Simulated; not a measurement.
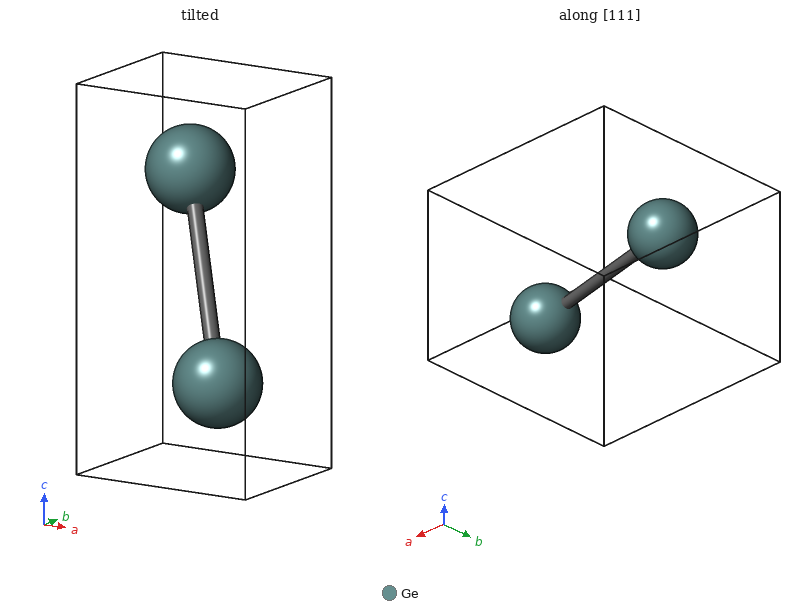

Structure drawing (ball-and-stick), viewed slightly off an axis and along [111]. The unit cell is outlined; an atom on or near a face, edge or corner is repeated at each equivalent position.

Write a short crystallographic description.

The element is germanium. Strictly the space group is Cmcm (No. 63, within 0.01 Å). It is a distorted form of a primitive hexagonal structure, space group P6_3/mmc (No. 194) within 0.25 Å: hexagonal close-packed (Mg type). The cell holds two atoms.

Provenance: a structure listed in the Materials Project. The cell was then strained or its atoms displaced on purpose. A calculation with the program used it as input.

A run of the PBEsol single point behind this (2 atoms in its input) took 17 s of wall time on one thread of Intel Xeon at 2.7 GHz, with a peak memory of 0.68 GiB. The host was shared, and the program was a development build.
